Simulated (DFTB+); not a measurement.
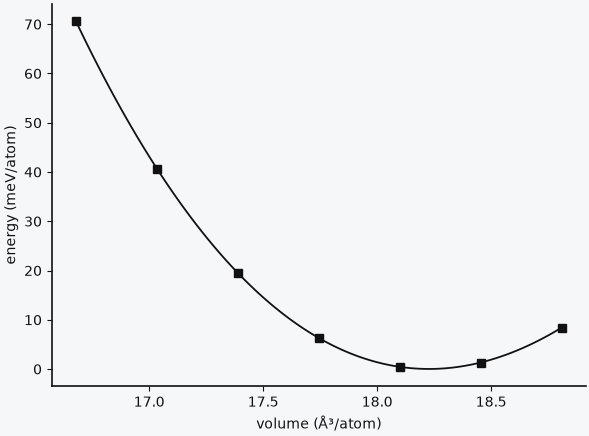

The figure shows the energy against volume.

Method: tight-binding or semiempirical theory, no spin polarisation; energies at scaled volumes of the given cell, shape and fractions fixed, counted from the fit's minimum, third-order Birch-Murnaghan fit (DFTB+ 25.1). Level: GFN1-xTB.

Q: For which of these solids was it computed?
A. Bi, R-3m (No. 166)
B. HfTe₂, P-3m1 (No. 164)
C. WS₂, R3m (No. 160)

A: C, WS₂: energy from 0.43 meV/atom to 70.60 meV/atom, V0 18.23 Å³/atom, B0 151 GPa. The others give: Bi, energy from 0.03 meV/atom to 43.32 meV/atom, V0 34.43 Å³/atom, B0 73.3 GPa; HfTe₂, energy from 0.02 meV/atom to 23.14 meV/atom, V0 33.09 Å³/atom, B0 30.2 GPa.

For Bi, limits of the calculation: coarse k mesh; older periodic electrostatics; spin-orbit coupling left out, heavy elements; the atomic fractions, and in a volume scan the shape, are frozen while scaling, which makes layered, chain and framework solids too stiff.

For HfTe₂, limits of the calculation: older periodic electrostatics; the atomic fractions, and in a volume scan the shape, are frozen while scaling, which makes layered, chain and framework solids too stiff.

For WS₂, limits of the calculation: older periodic electrostatics; the atomic fractions, and in a volume scan the shape, are frozen while scaling, which makes layered, chain and framework solids too stiff.

Time and hardware: 24 timed runs behind this took 0.05 to 84 s of wall time each (median 2.5 s), on one thread of AMD EPYC 9R45 (Zen 5) or Intel Xeon 6975P-C (Granite Rapids). Launch command: `dftb+ > dftb.out`. The hosts were shared, so the times are rough.
